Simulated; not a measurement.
**Geometry relaxation, with input and output: Zn8Sn9O24 (part 3 of 3)**

Zn8Sn9O24 (defect cell, 41 atoms in the cell); DFT PBE, scalar-relativistic, plane waves, PAW, no spin polarisation; cutoff 420 eV, 2×2×2 k-mesh, Gaussian smearing of 0.01 eV. The structure derives from a Materials Project entry. It belongs to a series of runs on one base structure; here: Sn interstitial, charge +0, atoms relaxed at the host's cell.

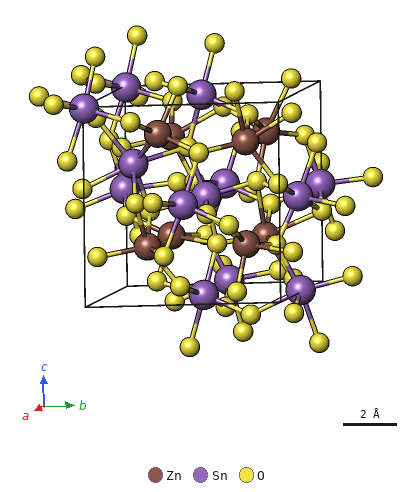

Figure 1. The geometry at step 16 of the log (ball-and-stick view of the cell of the calculation, seen slightly off an axis; bonded neighbours outside the cell are drawn too).

Output, continued:
```
  k-point 3: bands = ["-11.1156", "-11.1113", "-11.0226", "-11.0199", "-10.9217", "-10.8628", "-10.8583", "-10.8070", "-10.7338", "-10.7087", "-10.7051", "-10.5902", "-10.5653", "-10.5497", "-10.5289", "-10.5074", "-10.4902", "-10.4679", "-10.4455", "-10.4419", "-10.3304", "-10.3267", "-10.2877", "-10.2842", "-10.2807", "-10.2547", "-10.2534", "-10.2497", "-10.2366", "-10.2335", "-10.2320", "-10.2037", "-10.2027", "-10.2008", "-10.1791", "-10.1774", "-10.1740", "-10.1544", "-10.1496", "-10.1476",
      "-10.0706", "-10.0625", "-9.9455", "-9.9113", "-9.9104", "-8.8747", "-8.4442", "-8.2987", "-8.1789", "-7.9633", "-7.8802", "-7.7892", "-7.5966", "-7.4141", "-7.3557", "-7.2910", "-7.1951", "-7.1390", "-7.0014", "-6.9714", "-6.9375", "-6.7126", "-6.6956", "-6.5521", "-6.2618", "-6.2398", "-6.1541", "-6.1129", "-5.9841", "1.5997", "2.2867", "2.3816", "2.4566", "2.7566", "2.8835", "2.9975", "3.2858", "3.4271", "3.9436", "4.0024",
      "4.0312", "4.0883", "4.1416", "4.1844", "4.2205", "4.3259", "4.3394", "4.3864", "4.4479", "4.5001", "4.5583", "4.5829", "4.6336", "4.6546", "4.6960", "4.7410", "4.7712", "4.8196", "4.8470", "4.8869", "4.9806", "5.0056", "5.0304", "5.0483", "5.0732", "5.1163", "5.1359", "5.1412", "5.2129", "5.2322", "5.2540", "5.2814", "5.3143", "5.3546", "5.3859", "5.4031", "5.4182", "5.4838", "5.5639", "5.6035",
      "5.6712", "5.6925", "5.7542", "5.7801", "5.8232", "5.8622", "5.9592", "6.0104", "6.0794", "6.1398", "6.1824", "6.2510", "6.2840", "6.4045", "6.4743", "6.5301", "6.5949", "6.6727", "6.7140", "6.8008", "6.9057", "6.9546", "7.0951", "7.1734", "7.2478", "7.3340", "7.3981", "7.4225", "7.5305", "7.7022", "7.7668", "7.7979", "7.8660", "7.9141", "7.9515", "7.9816", "8.0656", "8.1315", "8.2520", "8.3137",
      "8.3401", "8.3780", "8.4597", "8.4716", "8.5844", "8.6041", "8.6410", "8.6639", "8.7210", "8.7831", "8.8141", "8.8356", "8.9129", "9.0233", "9.0421", "9.1192", "9.1613", "9.2199", "9.3217", "9.3481", "9.4268", "11.1878", "12.1742", "13.3364", "13.5070", "13.5835", "14.3012", "14.4263", "14.5174", "14.8560", "15.1921", "15.3924", "15.6023", "15.6495", "15.9761", "16.0864", "16.1935", "16.3016", "16.5220", "16.6840",
      "16.8104", "16.9315", "17.0829", "17.2785", "17.6318", "17.7205", "17.8183", "17.9773", "18.2227", "18.3302", "18.5328", "18.7819", "18.9071", "19.0392", "19.2243", "19.2750", "19.4571", "19.5790", "19.6440", "19.6648", "19.8531", "19.9040", "20.0082", "20.1616"]
--- Relaxed structure (16 steps of the walk, 15 accepted, 0 SCFs on fresh bases) ---
  F+E_penalty+E_count = -94383.12700091 eV   max|allowed force component| = 1.211e-2 eV/Å
  atoms:
    - { symbol: Zn, position: [0.2768082880493727, 0.2900870874046411, 0.27509212975666714] }
    - { symbol: Zn, position: [0.7868071160652341, 0.7821926435049208, 0.27345476250773604] }
    - { symbol: Zn, position: [0.8448285121361998, 0.3483456928627803, 0.8417453338875857] }
    - { symbol: Zn, position: [0.27904979459572354, 0.7805957459109557, 0.7830896131840399] }
    - { symbol: Zn, position: [0.7734662015151563, 0.7809051011060162, 0.7862407796233802] }
    - { symbol: Zn, position: [0.2774456181418987, 0.29323558383864123, 0.7697350499624107] }
    - { symbol: Zn, position: [0.264815692398355, 0.7684528644757533, 0.2613268565618239] }
    - { symbol: Zn, position: [0.7900963416745368, 0.2770137610712696, 0.273905952583269] }
    - { symbol: Sn, position: [0.0010737049440175674, 0.006515654881381732, -0.0069480586986861445] }
    - { symbol: Sn, position: [0.5029711037758926, 0.5000773525772968, -0.0027385133544559626] }
    - { symbol: Sn, position: [0.4795685384789248, -0.01708758976762531, 0.47584625142675796] }
    - { symbol: Sn, position: [-0.0034217165792281845, 0.5044024570008783, 0.4995930273165747] }
    - { symbol: Sn, position: [0.48984847498028905, 0.5145668611959744, 0.4887415264215857] }
    - { symbol: Sn, position: [0.011173700514743728, -0.004056202624842492, 0.48642796866908744] }
    - { symbol: Sn, position: [0.024111982063709292, 0.5274934522858608, 0.020396324083241463] }
    - { symbol: Sn, position: [0.49264987507392033, -0.006616445666670745, 0.007531030758774676] }
    - { symbol: O, position: [0.38060869699015465, 0.7511087189807361, 0.5467603081745425] }
    - { symbol: O, position: [0.9232146591485686, 0.24661926859060335, 0.5056150797622717] }
    - { symbol: O, position: [0.9141462401536342, 0.7583426561292053, 0.05100642794477517] }
    - { symbol: O, position: [0.4281527991101844, 0.24552139901645997, 0.06393867920431459] }
    - { symbol: O, position: [0.508845544180986, 0.4266744106508642, 0.7394566077946363] }
    - { symbol: O, position: [0.06781763658432571, 0.9317476440223575, 0.7385146691885071] }
    - { symbol: O, position: [0.054137906002950514, 0.4171966369449509, 0.2512916683855561] }
    - { symbol: O, position: [0.5506190309419705, 0.8840673013238952, 0.24400597157082132] }
    - { symbol: O, position: [0.7420257762969986, 0.5710857318792135, 0.42467427571926863] }
    - { symbol: O, position: [0.24770183170530227, 0.05387806935655662, 0.3769758033802087] }
    - { symbol: O, position: [0.2548712398996311, 0.5579658328213246, 0.91009879127251] }
    - { symbol: O, position: [0.7433464078393628, 0.012178800709555904, 0.9195008830535756] }
    - { symbol: O, position: [0.5697301078676505, 0.24296555803525663, 0.4298419238623908] }
    - { symbol: O, position: [0.0444310821546669, 0.7491949309651698, 0.39701324668740934] }
    - { symbol: O, position: [0.07186752049308054, 0.25795832200021174, 0.9262522006318862] }
    - { symbol: O, position: [0.5406817172706551, 0.7471754272553993, 0.8965828660616415] }
    - { symbol: O, position: [0.24369410290147017, 0.40354794917049897, 0.5369083212237684] }
    - { symbol: O, position: [0.7395721391111352, 0.9370244921575555, 0.5659576804080293] }
    - { symbol: O, position: [0.7542760259832193, 0.4334793863600306, 0.06833848564244205] }
    - { symbol: O, position: [0.24591397030527018, 0.9040091033374136, 0.04088519304216642] }
    - { symbol: O, position: [0.4002507337869612, 0.5479120080271251, 0.2420453841501201] }
    - { symbol: O, position: [0.900369784605002, 0.04421730305167415, 0.24013293035487432] }
    - { symbol: O, position: [0.9297064054178661, 0.5751825884499895, 0.7509803583918662] }
    - { symbol: O, position: [0.43351445895879204, 0.07297944272999612, 0.7358840317836761] }
    - { symbol: Sn, position: [0.6828047019614168, 0.18642387407672667, 0.6791568753189501] }
```

Trajectory as extended XYZ (Å, eV, eV/Å), 2 of the 16 frames kept, from step=1 to step=16:
```
41
Lattice="-5.3423 -3.0844 4.7366 5.3423 -3.0844 4.7366 0.0000 6.1687 4.7366" Properties=species:S:1:pos:R:3:forces:R:3 step=1 energy=-94368.41419
Zn    0.0000    0.0000    4.0270    0.4502  -0.1399  -0.7002
Zn    0.0000   -3.0844    8.7637    0.2114  -0.5530   0.1055
Zn   -2.7055    1.5532    8.8042   -5.1416   8.5336   9.8717
Zn    2.6711    1.5422    8.7637   -0.0331   0.0323   0.0041
Zn    0.0000    0.0000   11.1320    0.1240   0.1429   0.1929
Zn    0.0000    3.0844    6.3953    0.2319   0.5255  -0.1545
Zn    2.6711   -1.5422    6.3953    0.0487  -0.0910  -0.0233
Zn   -2.6711   -1.5422    6.3953   -2.0756  -5.6704  -2.2419
Sn    0.0000    0.0000    0.0264   -0.4981   0.1248  -0.0537
Sn    0.0000   -3.0844    4.7630    0.6720   0.6821   0.5742
Sn   -2.6711    1.5422    4.7630   -1.2992   1.8539  -2.4597
Sn    2.6711    1.5422    4.7630    0.5965  -3.3069   3.1729
Sn    0.0033   -0.0010    7.0844   23.7226  -4.8419  -2.2869
Sn    0.0000    3.0844    2.3947   -1.6200   0.0584  -0.4825
Sn    2.6711   -1.5422    2.3947    0.0375  -0.0457   0.6334
Sn   -2.6711   -1.5422    2.3947   -0.0620   0.3358  -0.1428
O     1.8162   -0.1645    8.1155   -0.1314   0.0100  -0.1767
O    -3.4364   -0.3001    8.1661   -6.8264  -2.4333   1.9054
O    -0.8550   -4.7910    8.1155    0.0000   0.0931  -0.1322
O    -0.8550   -1.7067    3.3789    0.1113   0.1292   0.0637
O    -0.7616    1.6817    8.1173    4.0265   4.9918   3.1775
O     4.5766    1.6551    8.1155    0.1591  -0.0494  -0.0139
O     1.9055    0.1129    3.3789   -0.0071   0.2026  -0.0761
O     1.9055   -2.9715    8.1155   -0.0997   0.1071   0.1371
O    -1.0111   -1.5386    7.9830   -1.3338  -1.3954   1.2436
O    -1.0505    1.5938    3.3789    0.1291  -0.3132   0.3870
O     1.6206    3.1359    8.1155   -0.0822  -0.0851  -0.1577
O    -3.7217    3.1359    8.1155   -0.0527  -0.0188   0.1800
O    -1.6732   -0.0403    5.6624    0.7790  -2.8013  -9.3141
O     3.7217    0.0516    5.7472    0.0105   0.1464  -0.2655
O     1.0505    4.6781    5.7472    0.3383  -0.3060  -0.2912
O     1.0505    1.5938   10.4838   -0.1580  -0.1252  -0.0874
O     0.8550    1.3777    5.7472   -0.0337   0.3516  -0.4710
O     0.8550   -1.7067   10.4838   -0.1756  -0.0414  -0.0825
O    -1.8162   -3.2488    5.7472   -0.3495   0.0401  -0.1590
O     3.5261   -3.2488    5.7472   -0.0747  -0.0019   0.0560
O     0.7656   -1.4293    5.7472    0.0125   0.0510  -0.3134
O    -4.5766   -1.4293    5.7472    0.5221   0.2063   0.2748
O    -1.9055    0.1129   10.4838    0.0935  -0.0439  -0.5192
O    -1.9055    3.1973    5.7472    0.3883  -0.0878   0.0752
Sn   -1.9676    0.4312    7.3569  -12.6094   3.7323  -1.4490
41
Lattice="-5.3423 -3.0844 4.7366 5.3423 -3.0844 4.7366 0.0000 6.1687 4.7366" Properties=species:S:1:pos:R:3:forces:R:3 step=16 energy=-94383.12700
Zn    0.0709   -0.0515    3.9882    0.0000  -0.0029   0.0006
Zn   -0.0247   -3.1525    8.7270    0.0009  -0.0004  -0.0006
Zn   -2.6524    1.5123    9.6387   -0.0004   0.0002   0.0114
Zn    2.6794    1.5623    8.7284    0.0028   0.0015  -0.0027
Zn    0.0397    0.0559   11.0866    0.0036  -0.0016   0.0009
Zn    0.0844    2.9881    6.3491   -0.0010  -0.0026   0.0017
Zn    2.6906   -1.5749    6.1320   -0.0015   0.0000  -0.0015
Zn   -2.7410   -1.6017    6.3519    0.0000   0.0015  -0.0007
Sn    0.0291   -0.0663    0.0030    0.0028   0.0021   0.0026
Sn   -0.0155   -3.1107    4.7381    0.0004  -0.0002   0.0042
Sn   -2.6533    1.5089    4.4445    0.0015  -0.0050   0.0039
Sn    2.7129    1.5367    4.7394   -0.0049  -0.0002   0.0014
Sn    0.1321   -0.0831    7.0725   -0.0001  -0.0005  -0.0034
Sn   -0.0814    2.9787    2.3377    0.0011  -0.0041  -0.0027
Sn    2.6892   -1.5755    2.7094    0.0003  -0.0014  -0.0121
Sn   -2.6672   -1.4527    2.3378    0.0018  -0.0017  -0.0016
O     1.9793   -0.1178    7.9503    0.0021  -0.0021  -0.0027
O    -3.6146   -0.4892    7.9360   -0.0033  -0.0013  -0.0015
O    -0.8323   -4.8439    8.1636    0.0026   0.0020  -0.0031
O    -0.9757   -1.6834    3.4938    0.0015   0.0034   0.0011
O    -0.4390    1.6760    7.9338    0.0003  -0.0026  -0.0019
O     4.6154    1.4727    8.2327   -0.0047   0.0008  -0.0018
O     1.9396    0.0964    3.4228   -0.0030   0.0005   0.0000
O     1.7814   -2.9199    7.9514   -0.0010   0.0068   0.0001
O    -0.9132   -1.4304    8.2313    0.0008  -0.0015   0.0003
O    -1.0355    1.3953    3.2141   -0.0038   0.0007  -0.0022
O     1.6192    3.1071    8.1609    0.0014   0.0008  -0.0026
O    -3.9061    3.3418    7.9340    0.0045   0.0007   0.0019
O    -1.7457    0.1449    5.8854    0.0020   0.0028   0.0010
O     3.7651    0.0012    5.6396    0.0010  -0.0005   0.0037
O     0.9942    4.6965    5.9496    0.0012  -0.0017  -0.0045
O     1.1031    1.5586   10.3469   -0.0004  -0.0011  -0.0034
O     0.8540    1.3157    5.6089   -0.0005   0.0017   0.0012
O     1.0548   -1.6800   10.6222   -0.0003   0.0033   0.0015
O    -1.7138   -3.2419    5.9497   -0.0062  -0.0004  -0.0006
O     3.5157   -3.2946    5.6404    0.0010  -0.0002   0.0024
O     0.7888   -1.4314    5.6376   -0.0015   0.0014   0.0057
O    -4.5738   -1.4321    5.6116    0.0010   0.0018  -0.0012
O    -1.8940   -0.0090   10.6852    0.0025   0.0001   0.0004
O    -1.9261    2.9773    5.8847   -0.0005  -0.0030   0.0032
Sn   -2.6518    1.5085    7.3341   -0.0039   0.0032   0.0015
```

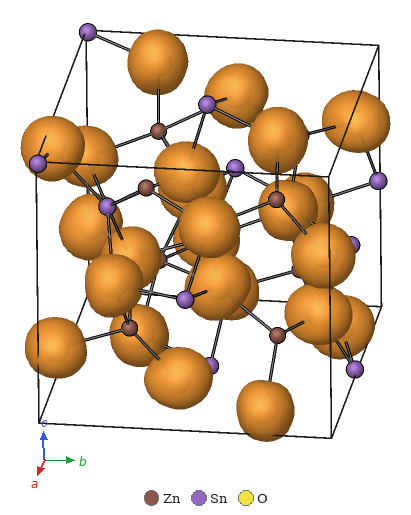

Figure 2. Isosurface of the ELF at 0.7 (orange), seen at an oblique angle. Core shells and regions of very low density are left out. Sticks mark near contacts. The outline is the calculation cell. Values along some short contacts: Zn–O (1.96 Å): the ELF is about 0.25 at the midpoint. Sn–O (1.97 Å): the ELF is about 0.25 at the midpoint. The fields are those of the smooth PAW valence density.

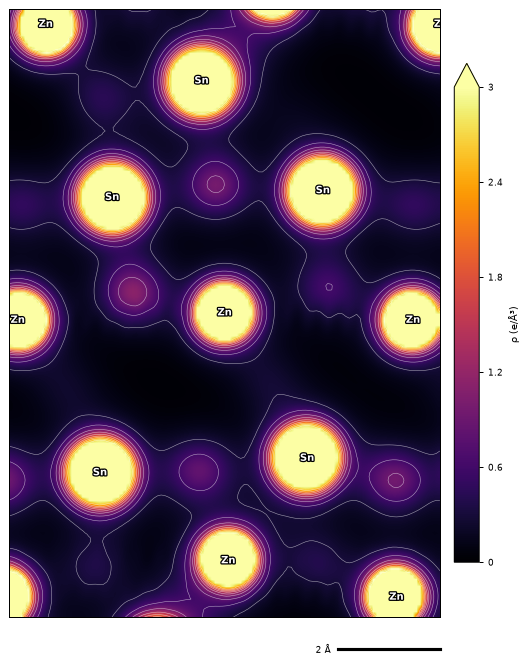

Figure 3. Valence electron density on the (011̄) plane of the calculation cell. Atoms in the plane: Zn and Sn. Sn–Sn (2.89 Å): the density is about 0.22 e/Å³ at the midpoint. Away from the nuclei the density in this plane falls to 0.03 e/Å³ at its lowest.

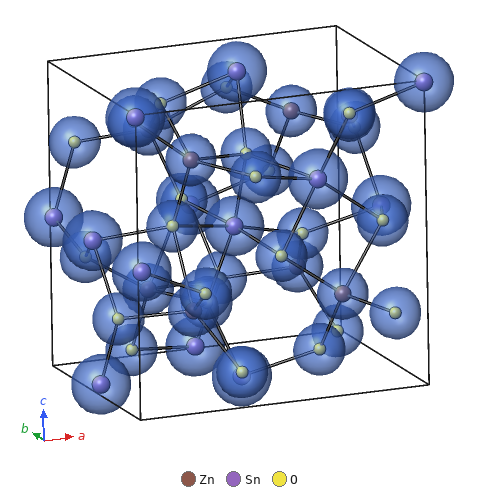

Figure 4. Isosurface of the valence pseudo-density at 1.5 e/Å³ (blue), seen slightly off an axis. Sticks mark near contacts. The outline is the calculation cell. At this value the density breaks into separate islands; it holds about 65 % of the electrons treated as valence (semicore included). It is pinched off along the Zn–O (1.96 Å), Sn–O (1.97 Å), Zn–Sn (2.30 Å) and Sn–Sn (2.89 Å) contacts. On the grid the lowest density along these lines, outside the cores, is 0.61 e/Å³ (Zn–O, 1.96 Å), 0.82 e/Å³ (Sn–O, 1.97 Å), 0.61 e/Å³ (Zn–Sn, 2.30 Å) and 0.22 e/Å³ (Sn–Sn, 2.89 Å).

Timing: the PBE relaxation behind this (41 atoms in its input) needed 1.9 min (wall time) on 4 threads of AMD EPYC 9R45 (Zen 5), with a peak memory of 2.3 GiB. The command was `dft run input.yaml --threads 4 --pin off --max-ram 10240MiB --backend cpu --events-out ev --progress --plain --runs-dir out`. The machine was shared with other jobs. The program was a development build.
